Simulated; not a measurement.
Structure data:

```yaml
crystal:
  lattice:
    - [8.57439, 0.00000, 0.00000]
    - [0.00000, 8.57439, 0.00000]
    - [0.00000, 0.00000, 3.73694]
  atoms:
    - { symbol: Ti, position: [0.00000, 0.29308, 0.00000] }
    - { symbol: Ti, position: [0.20692, 0.50000, 0.50000] }
    - { symbol: Ti, position: [0.79308, 0.50000, 0.50000] }
    - { symbol: Ti, position: [0.00000, 0.70692, 0.00000] }
    - { symbol: O, position: [0.15056, 0.50000, 0.00000] }
    - { symbol: O, position: [0.83837, 0.16163, 0.00000] }
    - { symbol: O, position: [0.00000, 0.65056, 0.50000] }
    - { symbol: O, position: [0.66163, 0.66163, 0.50000] }
    - { symbol: O, position: [0.33837, 0.33837, 0.50000] }
    - { symbol: O, position: [0.00000, 0.34944, 0.50000] }
    - { symbol: O, position: [0.16163, 0.83837, 0.00000] }
    - { symbol: O, position: [0.84944, 0.50000, 0.00000] }
    - { symbol: Ti, position: [0.50000, 0.79308, 0.50000] }
    - { symbol: Ti, position: [0.70692, 0.00000, 0.00000] }
    - { symbol: Ti, position: [0.29308, 0.00000, 0.00000] }
    - { symbol: Ti, position: [0.50000, 0.20692, 0.50000] }
    - { symbol: O, position: [0.65056, 0.00000, 0.50000] }
    - { symbol: O, position: [0.33837, 0.66163, 0.50000] }
    - { symbol: O, position: [0.50000, 0.15056, 0.00000] }
    - { symbol: O, position: [0.16163, 0.16163, 0.00000] }
    - { symbol: O, position: [0.83837, 0.83837, 0.00000] }
    - { symbol: O, position: [0.50000, 0.84944, 0.00000] }
    - { symbol: O, position: [0.66163, 0.33837, 0.50000] }
    - { symbol: O, position: [0.34944, 0.00000, 0.50000] }
```

**Before looking at a picture, describe the arrangement of atoms.**

Its composition is TiO₂. Space group I4/mmm (No. 139), lattice body-centred tetragonal. With Z = 8, the cell contains 8 Ti, 16 O. Ti is coordinated by six O at 1.79 to 2.19 Å. O takes two kinds of site: 8j with four Ti at 1.93 to 2.19 Å; 8h with two Ti at 1.79 Å. Some metal-metal contacts may not be counted. The bonds build a three-dimensional framework.

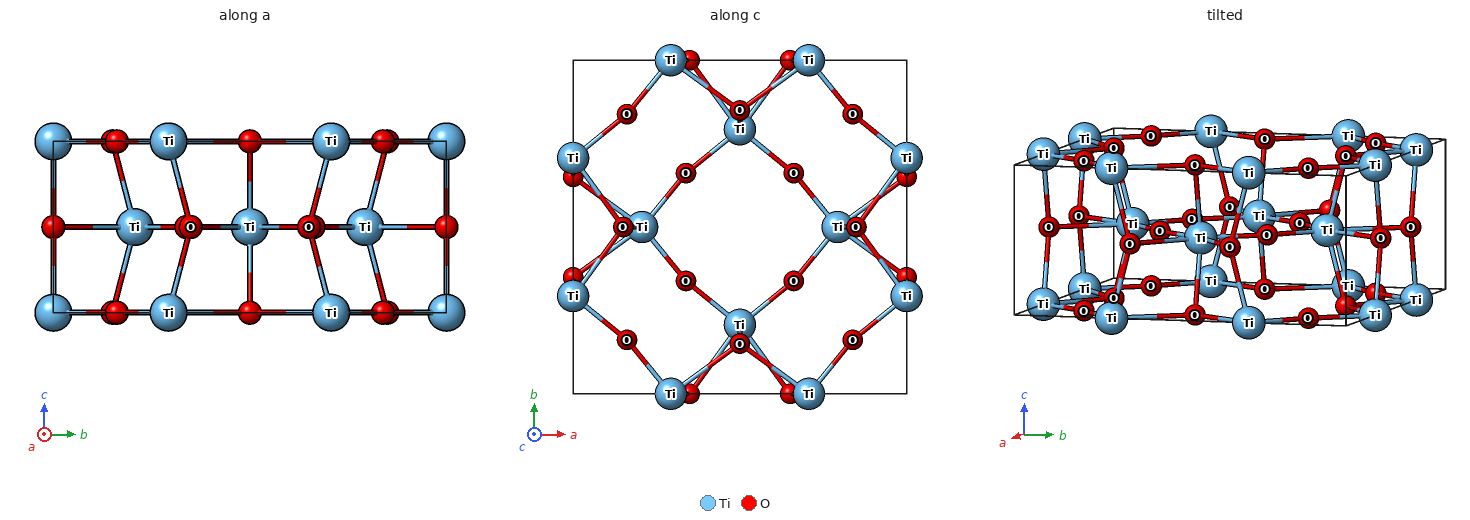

Drawn in the ball-and-stick manner and seen along the a axis, along the c axis and slightly off an axis. Thin lines show the conventional unit cell, with boundary atoms drawn in all their periodic places.

Origin of the cell: a structure listed in the Materials Project. Relaxation method: DFT LDA, scalar-relativistic, plane waves, PAW.

Time and hardware: a run of the LDA cell relaxation behind this (12 atoms in its input) took 4.7 min of wall time on 2 threads of Arm Neoverse V1, with a peak memory of 0.77 GiB. The command was `dft run input.yaml --threads 2 --pin off --max-ram 5120MiB --backend cpu --events-out ev --progress --plain --runs-dir out`. The host was shared with other jobs. The program was a development build.
